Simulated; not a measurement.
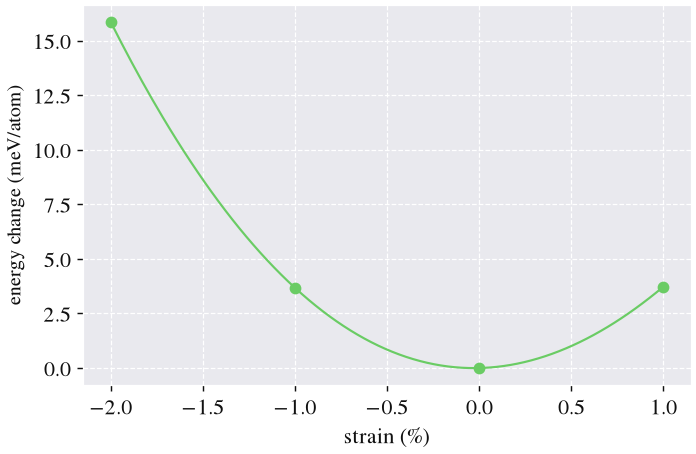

The plot gives the computed energy change against strain for In₂Se₃, space group R-3m (No. 166).

Structure:
```yaml
crystal:
  lattice:
    - [1.99709, 1.15302, 8.65181]
    - [-1.99709, 1.15302, 8.65181]
    - [0.00000, -2.30604, 8.65181]
  atoms:
    - { symbol: In, position: [0.20659, 0.20659, 0.20659] }
    - { symbol: In, position: [0.79341, 0.79341, 0.79341] }
    - { symbol: Se, position: [0.40012, 0.40012, 0.40012] }
    - { symbol: Se, position: [0.59988, 0.59988, 0.59988] }
    - { symbol: Se, position: [0.00000, 0.00000, 0.00000] }
```

Computed with an electronic-structure code: energy, stress and cell of a relaxed crystal along a series of strains, atoms and what the cell freedom names relaxed within the symmetry; stress is positive in compression; plane waves with PAW datasets, Γ-centred k mesh; energies extrapolated to zero smearing. Level: PBEsol, no spin polarisation.

wave cutoff 420 eV; k mesh 12×12×12; occupations Gaussian; smearing width 0.1 eV; strain kind isotropic; cell freedom cell held, all vectors scaled.

From this curve and the settings, what does the calculation give for the stress xx and stress zz at the same points?

The stress xx falls from 3.82 GPa at strain −2 % to −1.47 GPa at 1 %, and changes sign near 0 %. The stress zz falls from 4.15 GPa at strain −2 % to −1.63 GPa at 1 %, and changes sign near 0 %.

| strain (%) | stress xx (GPa) | stress zz (GPa) |
| --- | --- | --- |
| −2 | 3.82 | 4.15 |
| −1 | 1.74 | 1.89 |
| 0 | −0.01 | −0.02 |
| 1 | −1.47 | −1.63 |

Wall time of the runs with 5 atoms in the input: PBEsol single point, 47 s; PBEsol relaxation (3 runs), 2.3 to 2.8 min each. They ran on one thread of Arm Neoverse V2. Launch command: `dft run input.yaml --threads 1 --pin off --max-ram 2560MiB --backend cpu --events-out ev --progress --plain --runs-dir out`. The times give a sense of scale, and aren't a controlled comparison. The hosts were shared, and the program was a development build.
